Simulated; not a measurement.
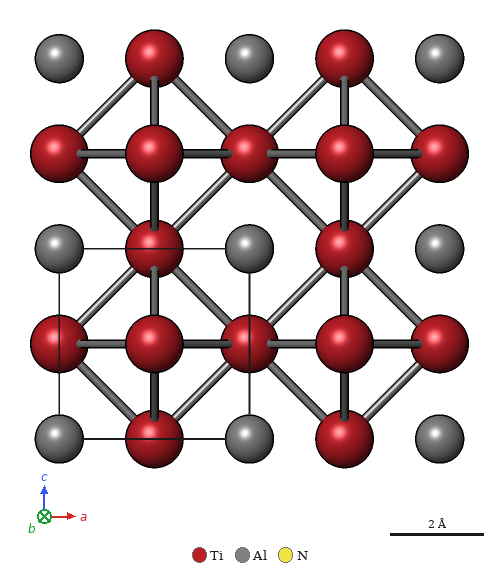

Solid Ti3AlN (set up in Pm-3m), before the relaxation. A ball-and-stick model of the cell of the calculation, repeated 2 × 1 × 2 with one cell outlined, seen along the b axis.

Case: relaxed functional: LDA.

Level of theory: DFT LDA, scalar-relativistic, plane waves, PAW.

Input
```yaml
crystal:
  lattice:
    - [4.1170085867, 0.0, 0.0]
    - [0.0, 4.1170085867, 0.0]
    - [0.0, 0.0, 4.1170085867]
  atoms:
    - { symbol: Ti, position: [0.5, 0.0, 0.5] }
    - { symbol: Ti, position: [0.5, 0.5, 0.0] }
    - { symbol: Ti, position: [0.0, 0.5, 0.5] }
    - { symbol: Al, position: [0.0, 0.0, 0.0] }
    - { symbol: "N", position: [0.5, 0.5, 0.5] }
basis:
  ecutwfc: 420
kpoints:
  mp_grid: { grid: [10, 10, 10] }
hamiltonian:
  xc: lda
scf:
  occupations: { method: gaussian, width: 0.1 }
output:
  forces: true
  stress: true
  eigenvalues: true
relax:
  adjacent_minimum: "off"
  f_tol: 0.01
  max_steps: 60
  cell: { stress_tol: 0.05 }
```

Run as
```bash
dft run input.yaml --threads 1 --pin off --max-ram 2560MiB --backend cpu --events-out ev --progress --plain --runs-dir out
```

What does the optimiser find from here?

Answer. The atoms keep their places relative to the cell (all moves are under 0.005 Å). Cell: a = b = c 4.117 → 4.051 Å (−1.6 %). Volume −4.8 %. Some distances before and after: Ti1–Ti2 2.911 → 2.864 Å, Ti1–N5 2.059 → 2.025 Å. The space group stays Pm-3m (No. 221). After 4 accepted moves (6 points after the start) the energy has fallen by 17.6 meV per atom. All forces vanish by symmetry, so only the cell relaxes. Pressure: −8.15 GPa at the start and 0.00 GPa at the end. The SCF was repeated twice at an unchanged geometry on a basis and grid sized afresh for the cell, which shifted the energy by 0.7 meV per atom at most.

After the run, drawn alike:

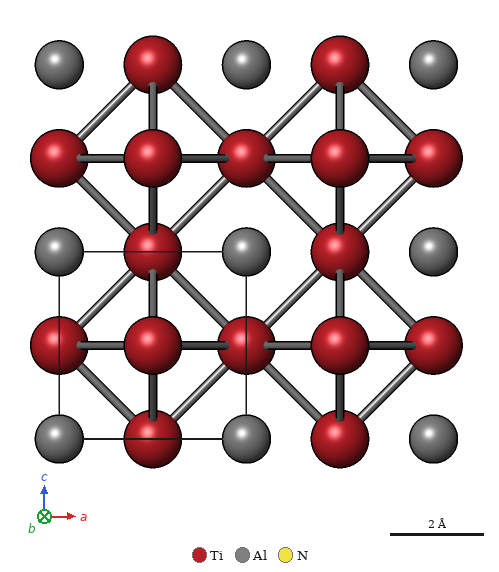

The LDA cell relaxation behind this (5 atoms in its input) took 37 s on one thread of Intel Xeon Platinum 8488C (Sapphire Rapids), with a peak memory of 0.46 GiB. The host was shared, so the time is rough. The program was a development build.
